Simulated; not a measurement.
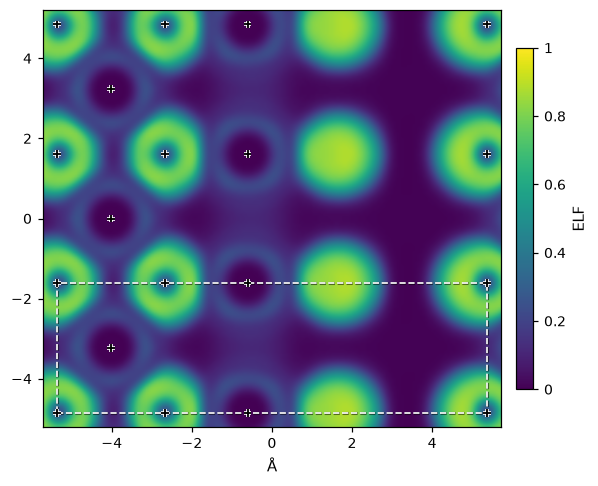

The electron localisation function on a plane through atoms (crosses mark nuclei in the plane).

All numbers below come from Kohn-Sham DFT of a periodic cell, PBE, built-in PAW.

Candidates:
A. Cu2O, a = 5.96 Å, b = 6.08 Å, c = 4.26 Å, α = 90.00°, β = 90.00°, γ = 90.00°. Space group Cmme; not relaxed (largest force 0.3 eV/Å); computed pressure about 3 GPa in this cell.
B. SnO2, a = 10.75 Å, b = 10.75 Å, c = 3.23 Å, α = 90.00°, β = 90.00°, γ = 90.00°. Space group I4/m; a cell that goes back to a database of computed crystals (as listed there, or changed since), not necessarily the ambient phase.
C. HBr, a = 4.17 Å, b = 4.25 Å, c = 4.25 Å, α = 69.62°, β = 78.59°, γ = 68.93°. Space group P1; a cell that goes back to a database of computed crystals (as listed there, or changed since), not necessarily the ambient phase.

> Which system is this?

Candidate B: SnO2 on the (100) plane of the conventional cell, which holds Sn and O. Sn–O (2.06 Å): the ELF peaks at about 0.80 in the valence shell of O, 0.6 Å from its nucleus, and is about 0.25 at the midpoint; no localised pair shows between them. Sn–O (2.11 Å): the ELF peaks at about 0.80 in the valence shell of O, 0.6 Å from its nucleus, and is about 0.25 at the midpoint: no shared electron pair shows on this line.

Wall time of the runs: PBE single point (2 runs, 6 to 12 atoms), 4.7 to 28 s each on 2 to 4 threads; PBE cell relaxation (2 atoms), 2.8 min on 2 threads. They ran on Arm Neoverse V1. Each time covers all that its run computed. The hosts were shared, so the times are rough. The program was a development build.
